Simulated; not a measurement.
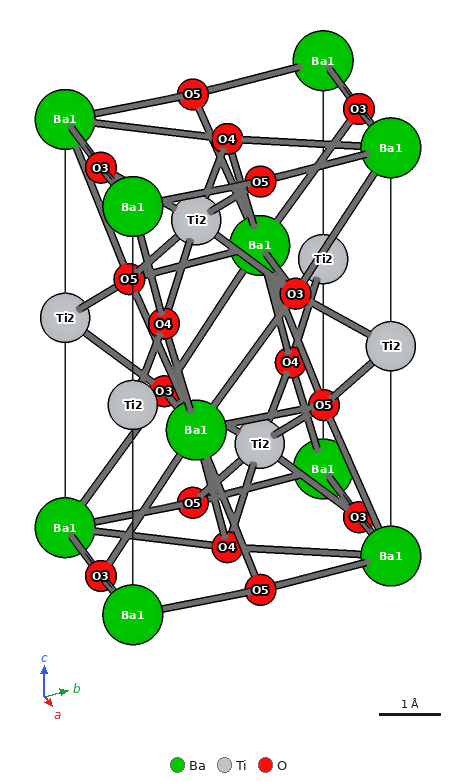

Fig. 1: The structure as given in the input (ball-and-stick view of the cell 3 times as large as that of the calculation, set on its symmetry axes, seen slightly off an axis; atoms are numbered from 1 in the order of the input). An atom can appear more than once, as a periodic image.

# BaTiO$_{3}$: one change and its effect

System: BaTiO$_{3}$ (5 atoms in the cell).
Method of run A: DFT PBE+U, scalar-relativistic, plane waves, PAW, Ueff = 3 eV on Ti d, spin-polarised.

The structure derives from an entry of the Crystallography Open Database. Text and figures count atoms from 1; the logs count them from 0 in places.

## Input, run A
```yaml
crystal:
  lattice:
    - [2.8276681575, 1.6325549719, 2.317731608]
    - [-2.8276681575, 1.6325549719, 2.317731608]
    - [0.0, -3.2651099438, 2.317731608]
  atoms:
    - { symbol: Ba, position: [0.0, 0.0, 0.0] }
    - { symbol: Ti, position: [0.514, 0.514, 0.514], spin: 2.5 }
    - { symbol: O, position: [0.4916, 0.4916, 0.9815] }
    - { symbol: O, position: [0.4916, 0.9815, 0.4916] }
    - { symbol: O, position: [0.9815, 0.4916, 0.4916] }
basis:
  ecutwfc: 420
kpoints:
  mp_grid: { grid: [6, 6, 6] }
hamiltonian:
  xc: pbe
  hubbard: { sites: [{ species: Ti, l: d, u_eff: 3.0 }] }
scf:
  occupations: { method: gaussian, width: 0.05 }
output:
  forces: true
  stress: true
  eigenvalues: true
  populations: true
magnetization:
  spin_polarized: true
```

Command:
```bash
dft run input.yaml --threads 1 --pin off --max-ram 2560MiB --backend cpu --events-out ev --progress --plain --runs-dir out
```

Hardware: 1 thread of Arm Neoverse V1, 24 GiB of memory available, shared host.

## Output, shortened to warnings, some set-up lines, iterations and results (run A)
```
Warning: where an SCF of this run starts from atoms to list the orders of its open shells, Ti (site 1, from 0) starts with 2.00 μB on its 3d shell, in the place of the 2.50 μB that the deck gives it: its open shells can hold no more by Hund's first rule. To start from spheres of the given moment, type scf.initial_density.shell_occupations: []
WARN: the starting moments were not kept: the SCF closed with an absolute magnetisation of 1.8e-6 μB, where they sum to 2.5 μB in size (1 site). That is at most 0.1 of that sum. Measured as dr2_m measures the in/out step, that magnetisation stands 9.1e-13 eV from none, at or under the dr2_threshold of 1.0e-7 eV: it is no larger than a step whose dr2_m would equal this threshold. The system may …
Basis set: ecut = 420 eV, 1237 PW (Γ), exchange–correlation on 54×54×54 points (8 copies of the dense FFT grid, shifted against one another)
Symmetry: 6 space group operations
k-points: 32 of 216 (time reversal used)
Initial density: superposition of atomic densities (chi_scale 0.1, normalization cell, long waves kept (reshape's long-wave potential 0.00 eV rms))
[...]
SCF iter   1: F=—  HF=-10155.779025 eV  |F-HF|=—  |Δ(HF+E_count)|=         —  Δρ=9.19e-2 (↑9.19e-2 ↓6.56e-2)  dr2=2.24e0  dr2_m=3.35e0  M=0.000 μB ∫|m|=0.841 μB  β_m=0.30  …
SCF iter   2: F=—  HF=-10156.219581 eV  |F-HF|=—  |Δ(HF+E_count)|=   4.41e-1  Δρ=6.27e-2 (↑6.27e-2 ↓5.03e-2)  dr2=1.01e0  dr2_m=1.71e0  M=0.000 μB ∫|m|=0.768 μB  β_m=0.30  …
SCF iter   3: F=—  HF=-10156.437099 eV  |F-HF|=—  |Δ(HF+E_count)|=   2.18e-1  Δρ=4.26e-2 (↑3.42e-2 ↓4.26e-2)  dr2=1.40e-1  dr2_m=8.41e-1  M=0.000 μB ∫|m|=0.749 μB  β_m=0.30  …
SCF iter   4: F=—  HF=-10156.644701 eV  |F-HF|=—  |Δ(HF+E_count)|=   2.08e-1  Δρ=3.32e-2 (↑3.32e-2 ↓2.73e-2)  dr2=1.10e-1  dr2_m=5.21e-1  M=0.000 μB ∫|m|=0.560 μB  β_m=0.30  …
SCF iter   5: F=—  HF=-10156.761533 eV  |F-HF|=—  |Δ(HF+E_count)|=   1.17e-1  Δρ=2.55e-2 (↑1.76e-2 ↓2.55e-2)  dr2=5.91e-2  dr2_m=2.69e-1  M=0.000 μB ∫|m|=0.517 μB  β_m=0.30  …
[... 12 lines ...]
SCF iter   2: F=—  HF=-10156.557397 eV  |F-HF|=—  |Δ(HF+E_count)|=   9.97e-2  Δρ=4.46e-2 (↑4.46e-2 ↓3.16e-2)  dr2=1.03e0  dr2_m=6.85e-1  M=0.000 μB ∫|m|=0.670 μB  β_m=0.60  …
SCF iter   3: F=—  HF=-10156.908601 eV  |F-HF|=—  |Δ(HF+E_count)|=   3.51e-1  Δρ=1.57e-2 (↑1.57e-2 ↓7.64e-3)  dr2=1.81e-1  dr2_m=4.99e-2  M=0.000 μB ∫|m|=0.301 μB  β_m=0.59  …
SCF iter   4: F=—  HF=-10156.926431 eV  |F-HF|=—  |Δ(HF+E_count)|=   1.78e-2  Δρ=7.34e-3 (↑3.17e-3 ↓7.34e-3)  dr2=2.42e-2  dr2_m=1.29e-2  M=0.000 μB ∫|m|=0.177 μB  β_m=0.79  …
SCF iter   5: F=—  HF=-10156.939591 eV  |F-HF|=—  |Δ(HF+E_count)|=   1.32e-2  Δρ=2.80e-3 (↑2.80e-3 ↓1.17e-3)  dr2=8.58e-3  dr2_m=8.41e-4  M=0.000 μB ∫|m|=0.037 μB  β_m=0.85  …
SCF iter   6: F=—  HF=-10156.938714 eV  |F-HF|=—  |Δ(HF+E_count)|=   8.78e-4  Δρ=1.05e-3 (↑1.05e-3 ↓2.55e-4)  dr2=4.04e-4  dr2_m=2.17e-4  M=0.000 μB ∫|m|=0.022 μB  β_m=0.91  …
an SCF from ferromagnetic starting moments (0.00, 2.00, 0.00, 0.00, 0.00 Bohr magnetons, atom by atom) was given up at its iteration 6, 0.12 meV above the state that the run had reached, since its moments had collapsed: that state stands; the SCF set out from the atoms and, under a Hubbard term, …
WARN: the starting moments were not kept: the SCF closed with an absolute magnetisation of 1.8e-6 μB, where they sum to 2.5 μB in size (1 site). That is at most 0.1 of that sum. Measured as dr2_m measures the in/out step, that magnetisation stands 9.1e-13 eV from none, at or under the dr2_threshold …
SCF converged after 15 iterations
Magnetization: 0.0000 μB (20.0000 up, 20.0000 down)
Absolute magnetization: 0.0000 μB (∫|ρ↑−ρ↓|, with the PAW one-centre terms)
Spin contamination: 0.0000 ħ² per cell (⟨S²⟩ above its minimum at these occupations)
Per-site moments (μB) at R_I (Å): [(-9.341034271057164e-9, 1.150077646703902), (-5.266865040271134e-8, 0.7737503776574036), (1.796588863307694e-7, 0.7737503776574036), (1.796588861112871e-7, 0.7737503776574038), (1.7965888615951977e-7, 0.7737503776574038)]
Free energy (F): -10156.938832 eV
[...]
```

For run B the input was changed thus:
```diff
-  hubbard: { sites: [{ species: Ti, l: d, u_eff: 3.0 }] }
+  hubbard: { sites: [{ species: Ti, l: d, u_eff: 5.0 }] }
```

Predict how the results change.

The total energies belong to different models, so their difference says nothing on which is more stable or more accurate. The gap on the mesh goes from 2.69 to 2.93 eV. The pressure goes from 6.02 to 6.80 GPa. The largest force goes from 0.379 to 0.620 eV/Å. U penalises partly filled orbitals: filled states of the shell move down and empty ones up, so the larger U gives the wider gap.

## Output, shortened to warnings, some set-up lines, iterations and results (run B)
```
Warning: where an SCF of this run starts from atoms to list the orders of its open shells, Ti (site 1, from 0) starts with 2.00 μB on its 3d shell, in the place of the 2.50 μB that the deck gives it: its open shells can hold no more by Hund's first rule. To start from spheres of the given moment, type scf.initial_density.shell_occupations: []
WARN: the starting moments were not kept: the SCF closed with an absolute magnetisation of 6.9e-6 μB, where they sum to 2.5 μB in size (1 site). That is at most 0.1 of that sum. Measured as dr2_m measures the in/out step, that magnetisation stands 9.4e-12 eV from none, at or under the dr2_threshold of 1.0e-7 eV: it is no larger than a step whose dr2_m would equal this threshold. The system may …
Basis set: ecut = 420 eV, 1237 PW (Γ), exchange–correlation on 54×54×54 points (8 copies of the dense FFT grid, shifted against one another)
Symmetry: 6 space group operations
k-points: 32 of 216 (time reversal used)
Initial density: superposition of atomic densities (chi_scale 0.1, normalization cell, long waves kept (reshape's long-wave potential 0.00 eV rms))
[...]
SCF iter   1: F=—  HF=-10153.945518 eV  |F-HF|=—  |Δ(HF+E_count)|=         —  Δρ=9.30e-2 (↑9.30e-2 ↓6.28e-2)  dr2=2.70e0  dr2_m=3.25e0  M=0.000 μB ∫|m|=0.965 μB  β_m=0.30  …
SCF iter   2: F=—  HF=-10154.410184 eV  |F-HF|=—  |Δ(HF+E_count)|=   4.65e-1  Δρ=6.32e-2 (↑6.32e-2 ↓4.79e-2)  dr2=1.20e0  dr2_m=1.64e0  M=0.000 μB ∫|m|=0.902 μB  β_m=0.30  …
SCF iter   3: F=—  HF=-10154.636611 eV  |F-HF|=—  |Δ(HF+E_count)|=   2.26e-1  Δρ=4.17e-2 (↑3.23e-2 ↓4.17e-2)  dr2=1.93e-1  dr2_m=7.63e-1  M=0.000 μB ∫|m|=0.941 μB  β_m=0.30  …
SCF iter   4: F=—  HF=-10154.897427 eV  |F-HF|=—  |Δ(HF+E_count)|=   2.61e-1  Δρ=3.66e-2 (↑3.66e-2 ↓2.50e-2)  dr2=3.15e-1  dr2_m=5.22e-1  M=0.000 μB ∫|m|=0.672 μB  β_m=0.30  …
SCF iter   5: F=—  HF=-10155.003022 eV  |F-HF|=—  |Δ(HF+E_count)|=   1.06e-1  Δρ=2.52e-2 (↑1.64e-2 ↓2.52e-2)  dr2=7.24e-2  dr2_m=2.49e-1  M=0.000 μB ∫|m|=0.668 μB  β_m=0.30  …
[... 13 lines ...]
SCF iter   3: F=—  HF=-10155.157704 eV  |F-HF|=—  |Δ(HF+E_count)|=   3.74e-1  Δρ=1.45e-2 (↑1.45e-2 ↓9.48e-3)  dr2=1.36e-1  dr2_m=5.79e-2  M=0.000 μB ∫|m|=0.421 μB  β_m=0.61  …
SCF iter   4: F=—  HF=-10155.217109 eV  |F-HF|=—  |Δ(HF+E_count)|=         —  Δρ=8.03e-3 (↑3.53e-3 ↓8.03e-3)  dr2=2.47e-2  dr2_m=1.63e-2  M=0.000 μB ∫|m|=0.245 μB  β_m=0.61  …
SCF iter   5: F=—  HF=-10155.228539 eV  |F-HF|=—  |Δ(HF+E_count)|=   1.14e-2  Δρ=5.66e-3 (↑5.66e-3 ↓2.25e-3)  dr2=1.05e-2  dr2_m=8.22e-3  M=0.000 μB ∫|m|=0.164 μB  β_m=0.71  …
SCF iter   6: F=—  HF=-10155.234660 eV  |F-HF|=—  |Δ(HF+E_count)|=   6.12e-3  Δρ=4.06e-3 (↑9.16e-4 ↓4.06e-3)  dr2=7.36e-3  dr2_m=3.23e-3  M=0.000 μB ∫|m|=0.109 μB  β_m=0.79  …
SCF iter   7: F=—  HF=-10155.237864 eV  |F-HF|=—  |Δ(HF+E_count)|=   3.20e-3  Δρ=7.17e-4 (↑7.17e-4 ↓1.73e-4)  dr2=3.33e-4  dr2_m=6.06e-5  M=0.000 μB ∫|m|=0.015 μB  β_m=0.79  …
an SCF from ferromagnetic starting moments (0.00, 2.00, 0.00, 0.00, 0.00 Bohr magnetons, atom by atom) was given up at its iteration 7, 0.00 meV above the state that the run had reached, since its moments had collapsed: that state stands; the SCF set out from the atoms and, under a Hubbard term, …
WARN: the starting moments were not kept: the SCF closed with an absolute magnetisation of 6.9e-6 μB, where they sum to 2.5 μB in size (1 site). That is at most 0.1 of that sum. Measured as dr2_m measures the in/out step, that magnetisation stands 9.4e-12 eV from none, at or under the dr2_threshold …
SCF converged after 15 iterations
Magnetization: 0.0000 μB (20.0000 up, 20.0000 down)
Absolute magnetization: 0.0000 μB (∫|ρ↑−ρ↓|, with the PAW one-centre terms)
Spin contamination: 0.0000 ħ² per cell (⟨S²⟩ above its minimum at these occupations)
Per-site moments (μB) at R_I (Å): [(1.125128624679975e-8, 1.150077646703902), (1.480734886173841e-6, 0.7737503776574036), (-7.645892662738274e-7, 0.7737503776574036), (-7.645892663197353e-7, 0.7737503776574038), (-7.645892664138516e-7, 0.7737503776574038)]
Free energy (F): -10155.237867 eV
[...]
```

## The two runs side by side

| quantity | run A | run B |
| --- | --- | --- |
| outcome | converged | converged |
| free energy per atom (eV) | −2031.3878 | −2031.0476 |
| gap on the mesh (eV) | 2.69 | 2.93 |
| net moment of the cell (μB) | 0.00 | 0.00 |
| absolute moment of the cell (μB) | 0.00 | 0.00 |
| pressure (GPa) | 6.02 | 6.80 |
| largest force (eV/Å) | 0.379 | 0.620 |
| irreducible k-points | 32 | 32 |
| plane waves at Γ | 1237 | 1237 |
| wall time (shared host) | 68 s | 76 s |

For both runs: The electronic state found may not be the lowest one. Warnings: starting moments were lost or changed. For run A: The cell is under a pressure of 6.0 GPa at this level, so it is not at its volume of zero pressure. For run B: The cell is under a pressure of 6.8 GPa at this level, so it is not at its volume of zero pressure.
